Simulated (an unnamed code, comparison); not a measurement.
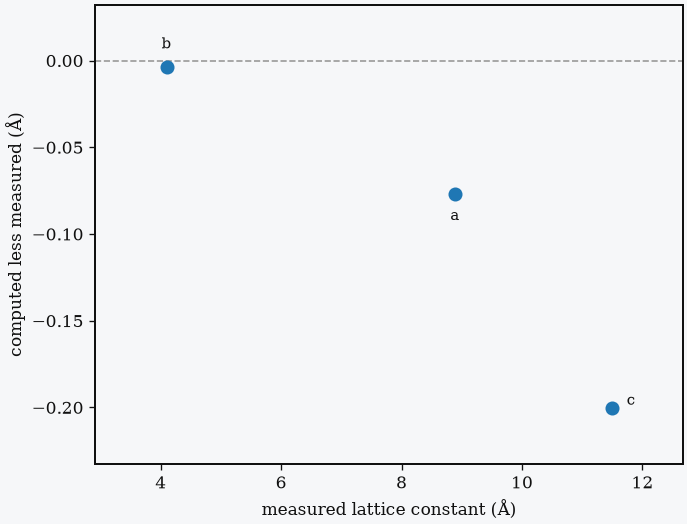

The plot gives the computed comparison of calculated and measured values of the lattice constant for NiBi₃ (orthorhombic CaLiSi2-type), space group Pnma (No. 62). The deviations are plotted against the measured values.

How it was computed, with the unnamed code: density functional and related methods for the ideal system with static nuclei, beside a published experiment.

| setting | value |
| --- | --- |
| method | PBEsol |
| wave cutoff | 420 eV |
| k mesh | 4x10x4 |

The measurement: powder X-ray diffraction, Rietveld refinement; powder.

Question: How well does the calculation follow the measurement?

Answer: The mean deviation, computed less measured, is −0.09 Å and the mean absolute deviation 0.09 Å; every computed value is too low.

Question: Which value is missed most?

Answer: The largest miss is that of c: 11.29 computed against 11.49 Å measured.

Keep in mind: about the measurement of a: Milled flux-grown needles with residual Bi flux and suspected amorphous Ni impurities; measurement temperature not stated; same axis in the same Pnma setting; static-nuclei cell against a powder refinement, probably at room temperature; about the measurement of b: Milled flux-grown needles with residual Bi flux and suspected amorphous Ni impurities; measurement temperature not stated; same short axis along the nickel chains in the same Pnma setting; static-nuclei cell against a powder refinement; about the measurement of c: Milled flux-grown needles with residual Bi flux and suspected amorphous Ni impurities; measurement temperature not stated; same long axis in the same Pnma setting; static-nuclei cell against a powder refinement.

Notes kept with the whole set of runs made for this paper; some concern runs or levels that aren't shown here:
- Cells, moduli and phonons were computed without spin-orbit coupling.
- Plain PBE (with or without D3, U or spin-orbit coupling) is not among the levels shown.
- r2SCAN is not among the levels shown.

Time and hardware: 5 of the runs behind this (unnamed code; inputs of 16 atoms) took 7.7 s to 6.3 min of wall time each (median 99 s), on 8 threads of Arm Neoverse V1 or Arm Neoverse V2. Among them: PBEsol single point, 7.7 s; PBEsol cell relaxation, 5.9 min. Launch command: `dft run input.yaml --threads 8 --pin off --max-ram 22528MiB --backend cpu --events-out ev --progress --plain --runs-dir out`. Each time covers all that its run computed. The hosts were shared, so the times are rough. The unnamed code was a development build.
